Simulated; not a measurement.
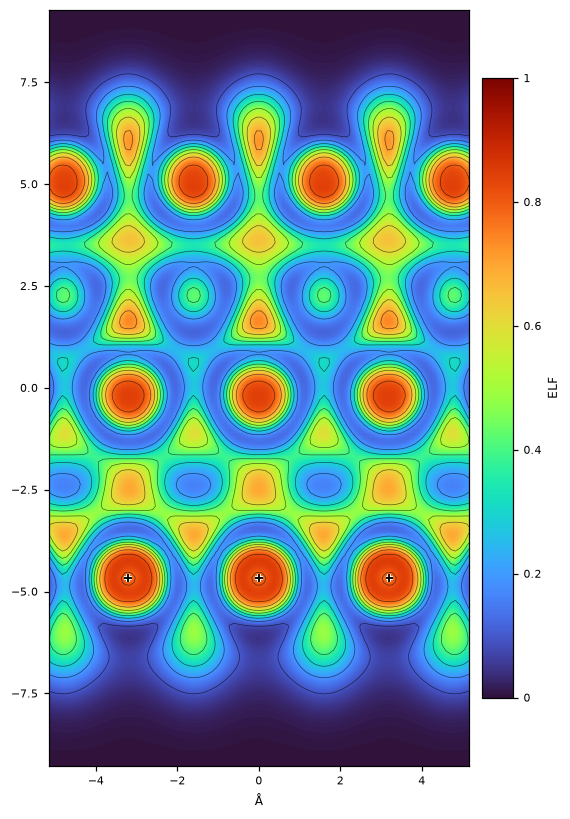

The ELF on a plane through atoms (crosses mark nuclei in the plane).

Method: DFT PBE, scalar-relativistic, plane waves, PAW.

Candidates:
A. Hf (slab), a = 3.20 Å, b = 6.00 Å, c = 25.14 Å, α = 90.00°, β = 90.00°, γ = 105.50°. Not relaxed (largest force component 0.5 eV/Å).
B. Zr$_{2}$Au (slab), a = 3.31 Å, b = 3.31 Å, c = 24.59 Å, α = 90.00°, β = 90.00°, γ = 90.00°. 
C. YTl, a = 3.80 Å, b = 3.80 Å, c = 3.80 Å, α = 90.00°, β = 90.00°, γ = 90.00°. Space group Pm-3m; a generated structure, not necessarily the stable one; built by placing these elements on a known structure type.

Which candidate gave the map?

Candidate A: Hf on the (010) plane of the calculation cell, a cut from vacuum to vacuum, which holds Hf. Hf–Hf (3.20 Å): the ELF is about 0.30 at the midpoint (no shared electron pair shows on this line).

Cost: 3 timed runs behind this (PBE single point; inputs of 2 to 10 atoms) needed 7.2 s to 4.7 min of wall time each, on 2 threads of Arm Neoverse V1 or Arm Neoverse V2. The hosts were shared, and the program was a development build.
